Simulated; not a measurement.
Be3P2 (Ia-3, No. 206): the geometry relaxed with the program, DFT PBE, scalar-relativistic, plane waves, PAW.

```
CELL_PARAMETERS angstrom
10.19273 0.00000 0.00000
0.00000 10.19273 0.00000
0.00000 0.00000 10.19273
ATOMIC_POSITIONS crystal
Be 0.37594 0.62012 0.37118
Be 0.62406 0.87988 0.37118
Be 0.37118 0.62406 0.87988
Be 0.37594 0.37988 0.12882
Be 0.87594 0.37988 0.37118
Be 0.37988 0.12882 0.37594
Be 0.62012 0.12882 0.87594
Be 0.37118 0.87594 0.37988
Be 0.87988 0.37118 0.62406
Be 0.37118 0.12406 0.12012
Be 0.12882 0.87594 0.62012
Be 0.37988 0.37118 0.87594
Be 0.12406 0.12012 0.37118
Be 0.12882 0.37594 0.37988
Be 0.37118 0.37594 0.62012
Be 0.12882 0.12406 0.87988
Be 0.12406 0.87988 0.12882
Be 0.62012 0.37118 0.37594
Be 0.62406 0.12012 0.12882
Be 0.12012 0.12882 0.62406
Be 0.12882 0.62406 0.12012
Be 0.12012 0.37118 0.12406
Be 0.87594 0.62012 0.12882
Be 0.87988 0.12882 0.12406
P 0.00000 0.25000 0.25559
P 0.50000 0.75000 0.25559
P 0.24441 0.50000 0.25000
P 0.50000 0.25000 0.24441
P 0.25000 0.24441 0.50000
P 0.24441 0.00000 0.75000
P 0.75000 0.24441 0.00000
P 0.25559 0.00000 0.25000
P 0.75000 0.25559 0.50000
P 0.00000 0.50000 0.00000
P 0.25559 0.50000 0.75000
P 0.50000 0.00000 0.00000
P 0.25000 0.25559 0.00000
P 0.00000 0.75000 0.24441
P 0.00000 0.00000 0.50000
P 0.00000 0.00000 0.00000
Be 0.87594 0.12012 0.87118
Be 0.12406 0.37988 0.87118
Be 0.87118 0.12406 0.37988
Be 0.87594 0.87988 0.62882
Be 0.37594 0.87988 0.87118
Be 0.87988 0.62882 0.87594
Be 0.12012 0.62882 0.37594
Be 0.87118 0.37594 0.87988
Be 0.37988 0.87118 0.12406
Be 0.87118 0.62406 0.62012
Be 0.62882 0.37594 0.12012
Be 0.87988 0.87118 0.37594
Be 0.62406 0.62012 0.87118
Be 0.62882 0.87594 0.87988
Be 0.87118 0.87594 0.12012
Be 0.62882 0.62406 0.37988
Be 0.62406 0.37988 0.62882
Be 0.12012 0.87118 0.87594
Be 0.12406 0.62012 0.62882
Be 0.62012 0.62882 0.12406
Be 0.62882 0.12406 0.62012
Be 0.62012 0.87118 0.62406
Be 0.37594 0.12012 0.62882
Be 0.37988 0.62882 0.62406
P 0.50000 0.75000 0.75559
P 0.00000 0.25000 0.75559
P 0.74441 0.00000 0.75000
P 0.00000 0.75000 0.74441
P 0.75000 0.74441 0.00000
P 0.74441 0.50000 0.25000
P 0.25000 0.74441 0.50000
P 0.75559 0.50000 0.75000
P 0.25000 0.75559 0.00000
P 0.50000 0.00000 0.50000
P 0.75559 0.00000 0.25000
P 0.00000 0.50000 0.50000
P 0.75000 0.75559 0.50000
P 0.50000 0.25000 0.74441
P 0.50000 0.50000 0.00000
P 0.50000 0.50000 0.50000
```

What will a projected-potential map along [111] show? Computed as the sum of neutral-atom potentials (tabulated electron scattering factors, B = 0.5 Å²) projected along the beam and smoothed by 0.25 Å; brighter is more positive.

The projected structure repeats with a cell of 8.32 × 8.32 Å, 120°. The brightest columns hold 1 P + 2 Be per repeat; in falling brightness follow 1 P + 1 Be (about 75 %), 1 P (about 55 %). Brightness is counted from the darkest point of the image. The closest visible columns (P + Be and P + 2 Be) are 2.03 Å apart in projection. Along the beam the structure repeats every 8.83 Å (by the cell; the image doesn't show it).

```csv
column,atoms along the beam per repeat,peak brightness
P + 2 Be,"1 P, 2 Be",100 %
P + Be,"1 P, 1 Be",75 %
P,1 P,55 %
```

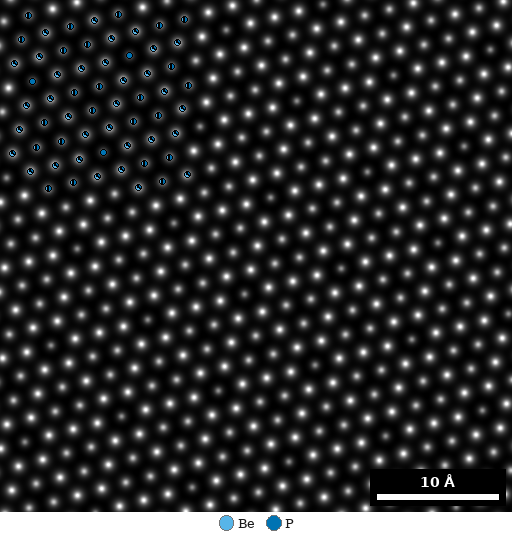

The simulated image, with the columns of the model marked in one corner.

Time and hardware: the PBE cell relaxation behind this (40 atoms in its input) took 2.8 min (wall time) on one thread of Arm Neoverse V1, with a peak memory of 0.97 GiB. The command was `dft run input.yaml --threads 1 --pin off --max-ram 2560MiB --backend cpu --events-out ev --progress --plain --runs-dir out`. The host was shared, and the program was a development build.
